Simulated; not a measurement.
## Molecular dynamics of GeSe₂ (part 1 of 4)

- system: GeSe₂ (18 atoms in the cell)
- method: DFT PBE, scalar-relativistic, plane waves, PAW, no spin polarisation

The structure derives from a Materials Project entry. It belongs to a series of runs on one base structure; here: dynamics (NVT, Nosé–Hoover thermostat) at 1800 K, volume × 1.06.

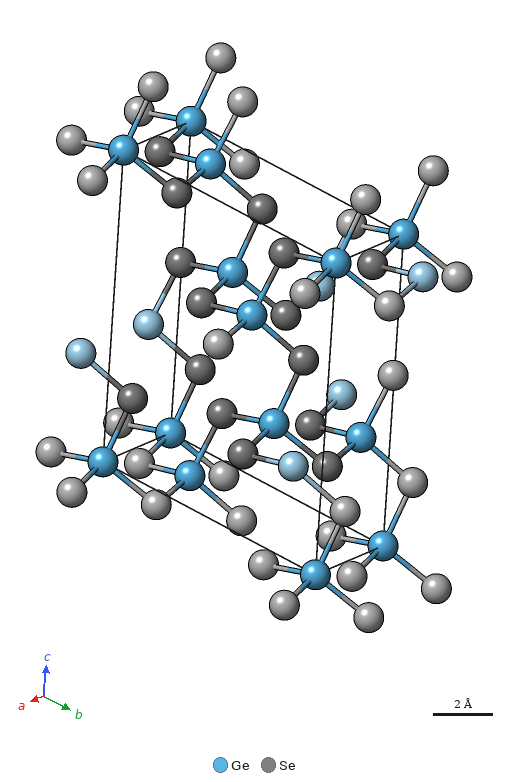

The structure as given in the input (ball-and-stick view of the cell of the calculation, seen slightly off an axis; neighbours outside the cell are drawn fainter).

### Results in brief

- outcome: finished
- mean temperature over the second half: 938 K
- trajectory: 26 steps, 78 fs
- ensemble: nvt_nose_hoover
- temperature in the input: 1800.0 K
- time step: 3.0 fs
- space group of the start (tolerance 0.01 Å): I-42d (122)
- electrons treated: 276
- potential energy (free energy of the electrons) (last step): −91401.2276 eV
- Fermi energy (last step): 5.440 eV
- pressure (without the kinetic term) (last step): −1.71 GPa
- largest force (length of the vector) (last step): 1.948 eV/Å
- hardware: 4 threads of an x86-64 CPU, shared host
- wall time: 96 s (CPU time 6 min)
- peak memory: 2.2 GiB

### Notes

The k-point mesh is coarse (a preliminary or cheap run), so energies and forces are approximate. Warnings of the run: the SCF threshold is looser than advised for the printed stress. So short a trajectory is not equilibrated. The mean temperature stays far from the 1800 K of the thermostat over the second half: the run isn't equilibrated.

### Input
```yaml
crystal:
  lattice:
    - [3.0265320816, 3.0265320816, -4.8795142085]
    - [6.0530641632, -6.0530641632, 0.0]
    - [-9.0795962448, -3.0265320816, -4.8795142085]
  atoms:
    - { symbol: Ge, position: [0.1666666667, 0.9166666667, 0.3333333333] }
    - { symbol: Ge, position: [0.5, 0.25, 0.0] }
    - { symbol: Ge, position: [0.8333333333, 0.5833333333, 0.6666666667] }
    - { symbol: Ge, position: [0.3333333333, 0.3333333333, 0.6666666667] }
    - { symbol: Ge, position: [0.6666666667, 0.6666666667, 0.3333333333] }
    - { symbol: Ge, position: [0.0, 0.0, 0.0] }
    - { symbol: Se, position: [0.0040144067, 0.1169711867, 0.2459855933] }
    - { symbol: Se, position: [0.33734774, 0.45030452, 0.91265226] }
    - { symbol: Se, position: [0.6706810733, 0.7836378533, 0.5793189267] }
    - { symbol: Se, position: [0.5040144067, 0.3790144067, 0.2459855933] }
    - { symbol: Se, position: [0.83734774, 0.71234774, 0.91265226] }
    - { symbol: Se, position: [0.1706810733, 0.0456810733, 0.5793189267] }
    - { symbol: Se, position: [0.4959855933, 0.8709855933, 0.2540144067] }
    - { symbol: Se, position: [0.8293189267, 0.2043189267, 0.9206810733] }
    - { symbol: Se, position: [0.16265226, 0.53765226, 0.58734774] }
    - { symbol: Se, position: [0.66265226, 0.29969548, 0.58734774] }
    - { symbol: Se, position: [0.9959855933, 0.6330288133, 0.2540144067] }
    - { symbol: Se, position: [0.3293189267, 0.9663621467, 0.9206810733] }
basis:
  ecutwfc: 420
kpoints:
  mp_grid: { grid: [2, 2, 2], shift: [0.5, 0.5, 0.5] }
hamiltonian:
  xc: pbe
scf:
  occupations: { method: fermi_dirac, width: 0.1551 }
  lower_state_search: "off"
  convergence: { dr2_threshold: 1.0e-07 }
output:
  forces: true
  stress: true
md:
  timestep: 3.0
  n_steps: 26
  ensemble: nvt_nose_hoover
  temperature: 1800.0
  initial_velocities: maxwell_boltzmann
  seed: 71521
```

Launch command:
```bash
dft run input.yaml --threads 4 --pin off --max-ram 5120MiB --backend cpu --events-out ev --progress --plain --runs-dir out
```

### What the program printed
```
Warning: md: disabling space-group detection — thermal motion breaks the input geometry's symmetry, so no spatial operation reduces the k-mesh or symmetrises the density; time reversal is kept, so that k and −k are solved as one point where they differ and the mesh holds both, and exact exchange and, on two spinor components, a DFT+U term hold to it where the run has them: on two components no moment then forms, and a state that bears one, which a typed moment (crystal.atoms[].spin; refused beside efield: under a hybrid functional) reaches, can lie lower, under hf by electronvolts; crystal.symmetry.detect: false (a key that needs symmetry detection or time reversal refuses this as the deck is read) with time_reversal: false beside it drops time reversal too
Warning: output.stress: scf.convergence.dr2_threshold = 1e-7 eV (the SCF's general default) is looser than the 1.8e-9 eV advised for a printed stress (1e-10 eV for each atom of the cell: 18). What an SCF threshold leaves in a stress goes as its square root, and in the free energy as the threshold itself, and one threshold admits the most on a small cell: of the crystals measured, under no hybrid functional and no lock of the moments, on runs that ended without the residual-converged pass, on stresses that held no estimate of that error, the worst erred by over 100 MPa in a component at 1e-7 eV an atom and by under 5 at 1e-10. Set scf.convergence.dr2_threshold to 1.8e-9 eV or tighter. The threshold is an SCF's pass mark: one that does not reach it within its budget of iterations ends unconverged, or closes short of it on a stop that the run arms, and scf.convergence.dr2_threshold's page says what that costs each kind of run
band count auto-derived: 170 (N_el = 276.0; filled up to band 138; 166 by the electrons, moments and atoms)
Engine: dft, x86_64-unknown-linux-gnu
Pseudopotentials: kind: paw
Pseudopotential: Ge, paw, valence charge 14, recommended cutoff 420 eV (normal), Ge.paw
Pseudopotential: Se, paw, valence charge 16, recommended cutoff 420 eV (normal), Se.paw
Functional definition: PBE
  parameter kappa = 0.804
  parameter beta = 0.06672455060314922
  exchange = pbe_x(kappa = kappa, mu = beta*pi^2/3)
  correlation = pbe_c(beta = beta)
Crystal: 18 atoms, lattice volume = 536.350 Å³
Basis set: ecut = 420 eV, 10475 PW (Γ), exchange–correlation on 90×120×144 points (8 copies of the dense FFT grid, shifted against one another)
Bands: 170, of which v1, the nominal top of the filled ones, is band 138 counted from 1 (137 counted from 0)
Symmetry: 1 space group operations
k-points: 4 of 8 (time reversal used)
Non-local potential: Ge, projectors of the file, l = 0: 2, l = 1: 2, l = 2: 3, l = 3: 1
Non-local potential: Se, projectors of the file, l = 0: 2, l = 1: 2, l = 2: 3, l = 3: 1
PAW form: soft (Blöchl's): semilocal exchange-correlation on the pseudo side does not see the compensation charge
PAW one-centre angular grid: Ge, 590 points (default); XC on 64 Gauss nodes
PAW one-centre angular grid: Se, 590 points (default); XC on 64 Gauss nodes
Initial density: superposition of atomic densities (neutral atoms: chi_scale 0, normalization atom), corrected by the library's trained network
Initial wavefunctions: pseudopotential atomic-orbital guess
Functional: x = pbe(κ = 0.804, μ = 0.2195149727645171), c = pbe(β = 0.06672455060314922)
SCF iter   1: F=—  HF=-91403.518773 eV  |F-HF|=—  |Δ(HF+E_count)|=         —  Δρ=1.13e-3  dr2=6.21e-3  ethr=1.77e-3  ⟨swp⟩=5.8  Hψ=2453  notcnv=0  defer=10
preconditioner: auto → Resta (q_TF=auto, 2.442 Å⁻¹)  ε∞=3.4  [insulator: Δε(μ)=1.909 eV  Ē_g=10.183 eV  σ=0.155 eV  W_gap=1.00  n_scr=130 (ndim 8)  ℏωp=15.7 eV  f_vac=0.168  D(μ)=0.11/eV (n_scr^D=0)  ε∞_Penn≈3.4]
SCF iter   2: F=—  HF=-91403.517213 eV  |F-HF|=—  |Δ(HF+E_count)|=   1.56e-3  Δρ=7.11e-4  dr2=1.84e-3  ethr=2.25e-6  ⟨swp⟩=2.0  Hψ=1096  notcnv=0  defer=10
SCF iter   3: F=—  HF=-91403.517944 eV  |F-HF|=—  |Δ(HF+E_count)|=   7.31e-4  Δρ=2.82e-4  dr2=3.40e-4  ethr=6.67e-7  ⟨swp⟩=2.0  Hψ=960  notcnv=0  defer=10
SCF iter   4: F=—  HF=-91403.518512 eV  |F-HF|=—  |Δ(HF+E_count)|=   5.69e-4  Δρ=9.31e-5  dr2=4.64e-5  ethr=1.23e-7  ⟨swp⟩=2.0  Hψ=840  notcnv=0  defer=10
SCF iter   5: F=—  HF=-91403.518593 eV  |F-HF|=—  |Δ(HF+E_count)|=   8.05e-5  Δρ=3.47e-5  dr2=6.28e-6  ethr=1.68e-8  ⟨swp⟩=2.0  Hψ=1163  notcnv=0  defer=10
SCF iter   6: F=—  HF=-91403.518595 eV  |F-HF|=—  |Δ(HF+E_count)|=   2.28e-6  Δρ=1.18e-5  dr2=9.69e-7  ethr=2.28e-9  ⟨swp⟩=2.0  Hψ=1200  notcnv=0  defer=10
SCF iter   7: F=-91403.518596 eV  HF=-91403.518595 eV  |F-HF|=1.86e-7  |Δ(HF+E_count)|=   4.43e-7  Δρ=3.93e-6  dr2=9.84e-8  ethr=3.62e-11  ⟨swp⟩=3.0  Hψ=2448  notcnv=0
SCF 1 converged in 7 iterations: F = -91403.518596 eV  dr2 = 9.84e-8
  greatest PAW one-centre occupation: 1.000 electrons in one spin orbital (limit 2), on the Se atom at site 7 (counted from 0), in its partial waves of l = 2
md step     0: t =     0.00 fs  T =  1800.0 K  F+E_penalty+E_count = -91403.51859551 eV  E_kin = 3.955356 eV  conserved = -91399.56323954 eV  P_inst = -0.0978 GPa  (7 SCF iters)
Initial density: handed on by an earlier stage of this run
Initial wavefunctions: those handed on with the density
iter 1 solved again at ethr=5.95e-6 eV; its pass at ethr=3.10e-3 eV (dr2=1.64e-2 eV) is discarded
SCF iter   1: F=—  HF=-91403.480585 eV  |F-HF|=—  |Δ(HF+E_count)|=         —  Δρ=2.28e-3  dr2=1.65e-2  ethr=5.95e-6  ⟨swp⟩=2.0  Hψ=3861  notcnv=0
preconditioner: auto → Resta (q_TF=auto, 2.442 Å⁻¹)  ε∞=3.4  [insulator: Δε(μ)=1.880 eV  Ē_g=10.174 eV  σ=0.155 eV  W_gap=1.00  n_scr=130 (ndim 8)  ℏωp=15.7 eV  f_vac=0.165  D(μ)=0.12/eV (n_scr^D=0)  ε∞_Penn≈3.4]
SCF iter   2: F=—  HF=-91403.476683 eV  |F-HF|=—  |Δ(HF+E_count)|=   3.90e-3  Δρ=1.08e-3  dr2=3.19e-3  ethr=5.95e-6  ⟨swp⟩=2.0  Hψ=748  notcnv=0
SCF iter   3: F=—  HF=-91403.476337 eV  |F-HF|=—  |Δ(HF+E_count)|=   3.46e-4  Δρ=1.75e-4  dr2=1.75e-4  ethr=1.15e-6  ⟨swp⟩=2.0  Hψ=1116  notcnv=0
SCF iter   4: F=—  HF=-91403.476391 eV  |F-HF|=—  |Δ(HF+E_count)|=   5.32e-5  Δρ=6.14e-5  dr2=3.17e-5  ethr=6.34e-8  ⟨swp⟩=2.0  Hψ=1232  notcnv=0
SCF iter   5: F=—  HF=-91403.476442 eV  |F-HF|=—  |Δ(HF+E_count)|=   5.12e-5  Δρ=2.02e-5  dr2=3.00e-6  ethr=1.15e-8  ⟨swp⟩=2.0  Hψ=1232  notcnv=0
SCF iter   6: F=—  HF=-91403.476444 eV  |F-HF|=—  |Δ(HF+E_count)|=   1.80e-6  Δρ=7.82e-6  dr2=5.33e-7  ethr=1.09e-9  ⟨swp⟩=2.0  Hψ=1232  notcnv=0
SCF iter   7: F=-91403.476444 eV  HF=-91403.476444 eV  |F-HF|=7.52e-9  |Δ(HF+E_count)|=   4.89e-7  Δρ=2.78e-6  dr2=7.44e-8  ethr=3.62e-11  ⟨swp⟩=4.0  Hψ=2352  notcnv=0
SCF 2 converged in 7 iterations: F = -91403.476444 eV  dr2 = 7.44e-8
  greatest PAW one-centre occupation: 1.000 electrons in one spin orbital (limit 2), on the Se atom at site 17 (counted from 0), in its partial waves of l = 2
md step     1: t =     3.00 fs  T =  1781.0 K  F+E_penalty+E_count = -91403.47644413 eV  E_kin = 3.913557 eV  conserved = -91399.56289666 eV  P_inst = -0.1797 GPa  (7 SCF iters)
[... from here on the SCF iterations and repeated set-up lines of each step are left out, up to the last step ...]
SCF 3 converged in 7 iterations: F = -91403.370019 eV  dr2 = 6.95e-8
md step     2: t =     6.00 fs  T =  1732.9 K  F+E_penalty+E_count = -91403.37001946 eV  E_kin = 3.807807 eV  conserved = -91399.56231759 eV  P_inst = -0.2228 GPa  (7 SCF iters)
SCF 4 converged in 7 iterations: F = -91403.207841 eV  dr2 = 7.07e-8
md step     3: t =     9.00 fs  T =  1659.6 K  F+E_penalty+E_count = -91403.20784084 eV  E_kin = 3.646757 eV  conserved = -91399.56154265 eV  P_inst = -0.2317 GPa  (7 SCF iters)
SCF 5 converged in 7 iterations: F = -91403.001637 eV  dr2 = 8.14e-8
md step     4: t =    12.00 fs  T =  1566.5 K  F+E_penalty+E_count = -91403.00163656 eV  E_kin = 3.442322 eV  conserved = -91399.56061514 eV  P_inst = -0.2132 GPa  (7 SCF iters)
SCF 6 converged in 4 iterations: F = -91402.765603 eV  dr2 = 2.66e-8
md step     5: t =    15.00 fs  T =  1460.3 K  F+E_penalty+E_count = -91402.76560298 eV  E_kin = 3.208882 eV  conserved = -91399.55959350 eV  P_inst = -0.1762 GPa  (4 SCF iters)
SCF 7 converged in 3 iterations: F = -91402.515467 eV  dr2 = 7.48e-8
md step     6: t =    18.00 fs  T =  1348.1 K  F+E_penalty+E_count = -91402.51546693 eV  E_kin = 2.962301 eV  conserved = -91399.55855218 eV  P_inst = -0.1307 GPa  (3 SCF iters)
SCF 8 converged in 3 iterations: F = -91402.267291 eV  dr2 = 2.45e-8
md step     7: t =    21.00 fs  T =  1237.2 K  F+E_penalty+E_count = -91402.26729122 eV  E_kin = 2.718706 eV  conserved = -91399.55758041 eV  P_inst = -0.0871 GPa  (3 SCF iters)
SCF 9 converged in 3 iterations: F = -91402.036058 eV  dr2 = 5.18e-8
md step     8: t =    24.00 fs  T =  1134.5 K  F+E_penalty+E_count = -91402.03605811 eV  E_kin = 2.493078 eV  conserved = -91399.55677292 eV  P_inst = -0.0554 GPa  (3 SCF iters)
SCF 10 converged in 3 iterations: F = -91401.834194 eV  dr2 = 3.53e-8
md step     9: t =    27.00 fs  T =  1045.7 K  F+E_penalty+E_count = -91401.83419404 eV  E_kin = 2.297813 eV  conserved = -91399.55621069 eV  P_inst = -0.0439 GPa  (3 SCF iters)
SCF 11 converged in 7 iterations: F = -91401.670306 eV  dr2 = 7.55e-8
md step    10: t =    30.00 fs  T =   974.6 K  F+E_penalty+E_count = -91401.67030562 eV  E_kin = 2.141506 eV  conserved = -91399.55594529 eV  P_inst = -0.0587 GPa  (7 SCF iters)
SCF 12 converged in 3 iterations: F = -91401.548417 eV  dr2 = 6.74e-8
md step    11: t =    33.00 fs  T =   923.0 K  F+E_penalty+E_count = -91401.54841719 eV  E_kin = 2.028240 eV  conserved = -91399.55598205 eV  P_inst = -0.1027 GPa  (3 SCF iters)
SCF 13 converged in 3 iterations: F = -91401.467906 eV  dr2 = 4.46e-8
md step    12: t =    36.00 fs  T =   890.8 K  F+E_penalty+E_count = -91401.46790647 eV  E_kin = 1.957548 eV  conserved = -91399.55627673 eV  P_inst = -0.1761 GPa  (3 SCF iters)
SCF 14 converged in 3 iterations: F = -91401.424156 eV  dr2 = 4.15e-8
md step    13: t =    39.00 fs  T =   876.1 K  F+E_penalty+E_count = -91401.42415569 eV  E_kin = 1.925056 eV  conserved = -91399.55674735 eV  P_inst = -0.2756 GPa  (3 SCF iters)
SCF 15 converged in 3 iterations: F = -91401.409739 eV  dr2 = 3.86e-8
md step    14: t =    42.00 fs  T =   875.4 K  F+E_penalty+E_count = -91401.40973935 eV  E_kin = 1.923632 eV  conserved = -91399.55729685 eV  P_inst = -0.3963 GPa  (3 SCF iters)
SCF 16 converged in 3 iterations: F = -91401.415842 eV  dr2 = 1.31e-8
md step    15: t =    45.00 fs  T =   885.0 K  F+E_penalty+E_count = -91401.41584153 eV  E_kin = 1.944759 eV  conserved = -91399.55783732 eV  P_inst = -0.5311 GPa  (3 SCF iters)
SCF 17 converged in 4 iterations: F = -91401.433584 eV  dr2 = 7.38e-9
md step    16: t =    48.00 fs  T =   901.0 K  F+E_penalty+E_count = -91401.43358442 eV  E_kin = 1.979815 eV  conserved = -91399.55830362 eV  P_inst = -0.6728 GPa  (4 SCF iters)
SCF 18 converged in 4 iterations: F = -91401.455037 eV  dr2 = 7.86e-9
md step    17: t =    51.00 fs  T =   919.7 K  F+E_penalty+E_count = -91401.45503743 eV  E_kin = 2.021056 eV  conserved = -91399.55866102 eV  P_inst = -0.8138 GPa  (4 SCF iters)
SCF 19 converged in 3 iterations: F = -91401.473806 eV  dr2 = 4.24e-8
md step    18: t =    54.00 fs  T =   938.5 K  F+E_penalty+E_count = -91401.47380630 eV  E_kin = 2.062185 eV  conserved = -91399.55890075 eV  P_inst = -0.9473 GPa  (3 SCF iters)
SCF 20 converged in 3 iterations: F = -91401.485222 eV  dr2 = 4.58e-8
md step    19: t =    57.00 fs  T =   955.0 K  F+E_penalty+E_count = -91401.48522229 eV  E_kin = 2.098549 eV  conserved = -91399.55903342 eV  P_inst = -1.0674 GPa  (3 SCF iters)
SCF 21 converged in 7 iterations: F = -91401.486228 eV  dr2 = 5.23e-8
md step    20: t =    60.00 fs  T =   968.0 K  F+E_penalty+E_count = -91401.48622764 eV  E_kin = 2.127022 eV  conserved = -91399.55908791 eV  P_inst = -1.1692 GPa  (7 SCF iters)
SCF 22 converged in 4 iterations: F = -91401.475082 eV  dr2 = 1.34e-8
md step    21: t =    63.00 fs  T =   976.5 K  F+E_penalty+E_count = -91401.47508190 eV  E_kin = 2.145741 eV  conserved = -91399.55908513 eV  P_inst = -1.2491 GPa  (4 SCF iters)
SCF 23 converged in 3 iterations: F = -91401.451003 eV  dr2 = 6.00e-8
md step    22: t =    66.00 fs  T =   980.1 K  F+E_penalty+E_count = -91401.45100337 eV  E_kin = 2.153757 eV  conserved = -91399.55904181 eV  P_inst = -1.3048 GPa  (3 SCF iters)
SCF 24 converged in 3 iterations: F = -91401.413839 eV  dr2 = 7.69e-8
md step    23: t =    69.00 fs  T =   978.7 K  F+E_penalty+E_count = -91401.41383851 eV  E_kin = 2.150690 eV  conserved = -91399.55898180 eV  P_inst = -1.3346 GPa  (3 SCF iters)
SCF 25 converged in 3 iterations: F = -91401.363822 eV  dr2 = 5.41e-8
md step    24: t =    72.00 fs  T =   972.3 K  F+E_penalty+E_count = -91401.36382154 eV  E_kin = 2.136521 eV  conserved = -91399.55891394 eV  P_inst = -1.3382 GPa  (3 SCF iters)
SCF 26 converged in 3 iterations: F = -91401.301463 eV  dr2 = 1.30e-8
md step    25: t =    75.00 fs  T =   960.9 K  F+E_penalty+E_count = -91401.30146331 eV  E_kin = 2.111482 eV  conserved = -91399.55883506 eV  P_inst = -1.3158 GPa  (3 SCF iters)
iter 1 solved again at ethr=2.98e-6 eV; its pass at ethr=3.10e-3 eV (dr2=8.21e-3 eV) is discarded
SCF iter   1: F=—  HF=-91401.229479 eV  |F-HF|=—  |Δ(HF+E_count)|=         —  Δρ=1.58e-3  dr2=8.13e-3  ethr=2.98e-6  ⟨swp⟩=2.0  Hψ=3589  notcnv=0
preconditioner: auto → LDOS  [insulator: Δε(μ)=0.769 eV  Ē_g=9.947 eV  σ=0.155 eV  W_gap=0.84  n_scr=130 (ndim 8)  ℏωp=15.7 eV  f_vac=0.161  D(μ)=2.13/eV (n_scr^D=6)  ε∞_Penn≈3.5  β→1.0]
SCF iter   2: F=—  HF=-91401.229504 eV  |F-HF|=—  |Δ(HF+E_count)|=   2.46e-5  Δρ=7.39e-4  dr2=6.71e-3  ethr=2.95e-6  ⟨swp⟩=2.0  Hψ=1216  notcnv=0
SCF iter   3: F=—  HF=-91401.227642 eV  |F-HF|=—  |Δ(HF+E_count)|=   1.86e-3  Δρ=1.93e-4  dr2=7.30e-4  ethr=2.43e-6  ⟨swp⟩=2.0  Hψ=992  notcnv=0
SCF iter   4: F=—  HF=-91401.227492 eV  |F-HF|=—  |Δ(HF+E_count)|=   1.49e-4  Δρ=5.73e-5  dr2=4.65e-5  ethr=2.65e-7  ⟨swp⟩=2.0  Hψ=800  notcnv=0
SCF iter   5: F=—  HF=-91401.227588 eV  |F-HF|=—  |Δ(HF+E_count)|=   9.56e-5  Δρ=1.92e-5  dr2=3.64e-6  ethr=1.68e-8  ⟨swp⟩=2.0  Hψ=968  notcnv=0
SCF iter   6: F=—  HF=-91401.227588 eV  |F-HF|=—  |Δ(HF+E_count)|=   4.61e-8  Δρ=7.40e-6  dr2=4.21e-7  ethr=1.32e-9  ⟨swp⟩=2.0  Hψ=992  notcnv=0
SCF iter   7: F=-91401.227588 eV  HF=-91401.227588 eV  |F-HF|=1.28e-8  |Δ(HF+E_count)|=   4.46e-8  Δρ=2.76e-6  dr2=4.65e-8  ethr=3.62e-11  ⟨swp⟩=4.0  Hψ=1954  notcnv=0
SCF 27 converged in 7 iterations: F = -91401.227588 eV  dr2 = 4.65e-8
md step    26: t =    78.00 fs  T =   944.8 K  F+E_penalty+E_count = -91401.22758782 eV  E_kin = 2.076087 eV  conserved = -91399.55873869 eV  P_inst = -1.2686 GPa  (7 SCF iters)
```
